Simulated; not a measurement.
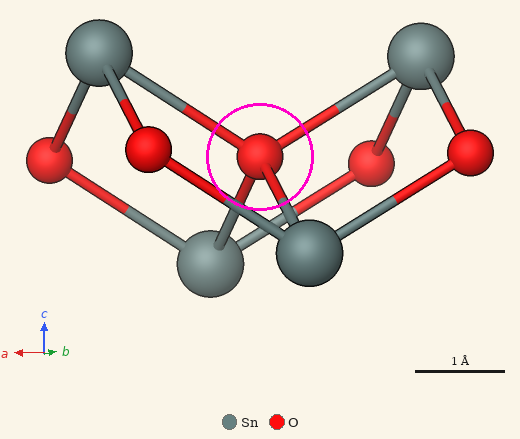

Perfect SnO. The picture is a ball-and-stick view of the atoms within 3.8 Å of one point, seen from a free direction.

Computed with DFT PBEsol, scalar-relativistic, plane waves, PAW. Set-up: plane-wave cutoff 420 eV; k-point mesh 4 × 4 × 3; occupations gaussian; smearing width 0.1 eV; mesh shifted by (0.5, 0.5, 0); no spin polarisation. The cell is small and the k-mesh coarse, so the numbers are rough. The axes drawn are those of the host's conventional cell.

An oxygen atom is replaced by nitrogen at the ringed place, in charge state 0. The supercell has 32 sites, and the atoms are relaxed at the host's cell.

Question: How do the neighbours respond?

Answer: In the host the O atom has 4 Sn at 2.22 Å; the N atom ends with 4 Sn at 2.17 Å. Of the host's atoms, an oxygen atom moves furthest from its site, by 0.06 Å. Relaxing the atoms from the host's sites lowers the energy by 0.20 eV. At a tolerance of 0.02 Å the relaxed supercell has space group P-4m2.

The relaxed defect, seen from the same direction:

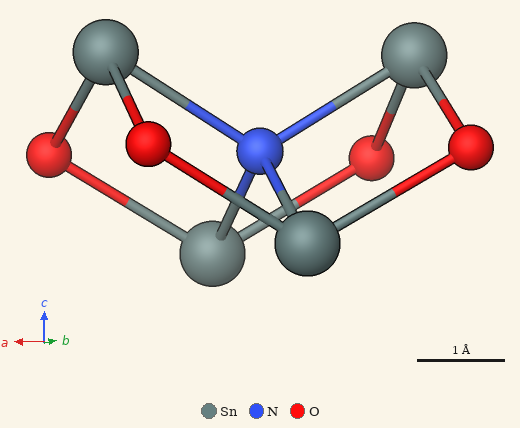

Limits of the set-up: without a dispersion correction the spacing of layers or molecules that only dispersion holds together is unreliable.

Wall-clock times with 32 atoms in the input, where recorded: PBEsol single point, 16 s; PBEsol relaxation, 6.7 min. They ran on 4 threads of Intel Xeon Platinum 8488C (Sapphire Rapids). Launch command: `dft run input.yaml --threads 4 --pin off --max-ram 10240MiB --backend cpu --events-out ev --progress --plain --runs-dir out`. This isn't a like-for-like benchmark. The machines were shared, and the program was a development build.
